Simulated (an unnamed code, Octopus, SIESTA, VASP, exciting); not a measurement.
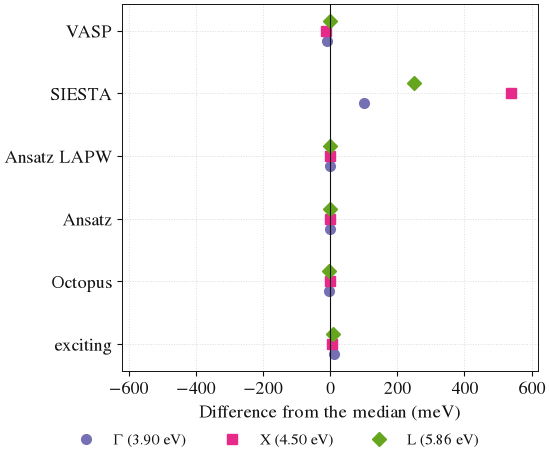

Lowest conduction level at each named k point, counted from the valence-band top at Γ, for rocksalt CsI, space group Fm-3m (No. 225), 2 atoms in the primitive cell; cubic a = 7.810 Å. Six runs by five programs used PBE (no spin polarisation, no spin-orbit coupling) on the same cell and 6×6×6 k mesh. The plot shows each result less the median of the plane-wave, real-space and all-electron runs, which the legend gives.

How well do the programs agree?

Answer. The plane-wave, real-space and all-electron programs (unnamed code, exciting, unnamed-code LAPW, VASP and Octopus) agree within 22 meV at these points; their potentials differ as well, also in the shells treated as valence. SIESTA departs by up to +539 meV (at X).

```csv
program,kind,valence electrons,Γ (eV),X (eV),L (eV)
exciting,all-electron,–,3.916,4.503,5.872
Octopus,real-space grid,16,3.901,4.496,5.859
unnamed code,plane waves,26,3.906,4.496,5.864
unnamed-code LAPW,all-electron,–,3.905,4.495,5.863
SIESTA,local basis,16,4.005,5.035,6.113
VASP,plane waves,16,3.895,4.484,5.862
```

Settings. all-electron LAPW+lo, shipped species files, valence relativity iora*, Fermi-Dirac smearing of 0.05 eV (exciting sodium). pseudodojo_pbe (PseudoDojo 0.5, PBE), Fermi-Dirac smearing of 0.05 eV (Octopus). Unnamed-code PAW, 420 eV cutoff, Fermi-Dirac smearing of 0.05 eV (unnamed code). all-electron LAPW, Fermi-Dirac smearing of 0.05 eV (unnamed code). PseudoDojo 0.4 standard (PBE files), Fermi-Dirac smearing of 0.05 eV (SIESTA). VASP PAW PBE potentials, release 64 (Cs_sv, I), 520 eV cutoff, Fermi-Dirac smearing of 0.05 eV (VASP).

Spin-orbit coupling is left out, which matters for Cs and I. LDA, GGA and most meta-GGA functionals understate gaps. The usual form of CsI is CsCl-type. SIESTA: the basis of atomic orbitals isn't converged, which shifts gaps and empty levels.

Wall time of the runs with 2 atoms in the input: PBE single point in the unnamed code (2 runs), 1.7 to 9.3 s each on one thread. Each time covers all that its run computed. The hosts were shared, so the times are rough. The unnamed code was a development build.
